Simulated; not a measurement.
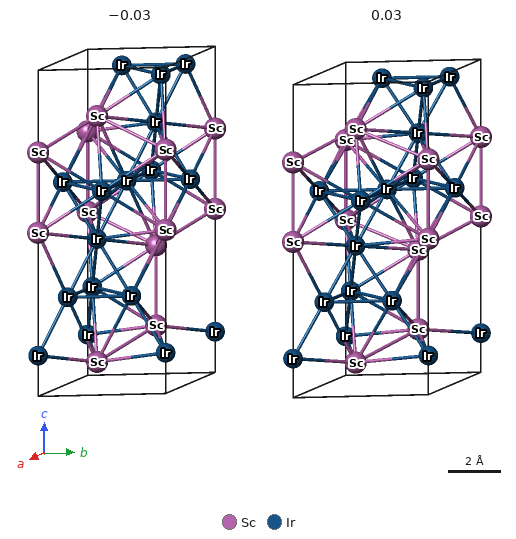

Solid ScIr2 (set up in Fd-3m), under biaxial strain in the a–b plane (c and atoms relaxed), with energies (extrapolated to zero smearing) counted from the relaxed crystal, which is the row at zero. The picture shows the first and the last member. Style: ball-and-stick. Shown: the conventional cell (3 times the calculation's cell), slightly off an axis. Lengths and directions refer to the drawn axes.

Computed with an electronic-structure code: DFT PBEsol, scalar-relativistic, plane waves, PAW. Set-up: plane-wave cutoff 420 eV; k-point mesh 8 × 8 × 8; occupations gaussian; smearing width 0.1 eV; no spin polarisation; force threshold 0.008 eV/Å.

| strain | energy (meV/atom) | a (Å) | c (Å) |
| --- | --- | --- | --- |
| −0.03 | 48.35 | 5.023 | 12.953 |
| −0.02 | ? | ? | ? |
| −0.01 | 4.98 | 5.127 | 12.774 |
| 0.0 | 0.00 | 5.179 | 12.685 |
| 0.01 | 4.63 | 5.231 | 12.599 |
| 0.02 | 17.86 | 5.282 | 12.514 |
| 0.03 | 38.75 | 5.334 | 12.430 |

One row is withheld. What does the calculation give there?

Answer. A parabola through three neighbouring rows (−0.03, −0.01, 0.0) gives, with Lagrange weights, (0.3333)(48.35) + (1.0000)(4.98) + (−0.3333)(0.00) = 21.10 meV/atom. The calculation gives 20.67 meV/atom (a = 5.075 Å, c = 12.863 Å). The estimate is 0.43 meV/atom too high. From the first member to the last: Ir–Sc 2.955 → 3.119 Å, Ir–Ir 2.512 → 2.667 Å, Ir–Sc 2.975 → 3.099 Å.

The whole series:

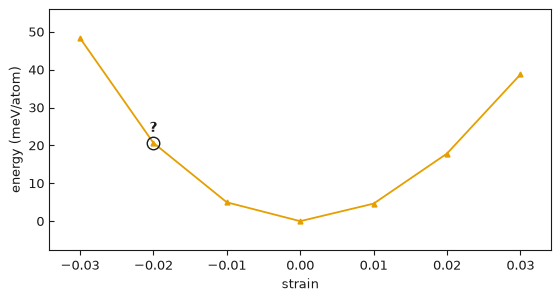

Whether another phase lies lower wasn't checked.

Wall times with 6 atoms in the input, where recorded: PBEsol single point, 6.9 s; PBEsol cell relaxation (6 runs), 88 s to 1.7 min each. They ran on one thread of Arm Neoverse V2. Launch command: `dft run input.yaml --threads 1 --pin off --max-ram 2560MiB --backend cpu --events-out ev --progress --plain --runs-dir out`. Each time covers all that its run computed. The hosts were shared, and the program was a development build.
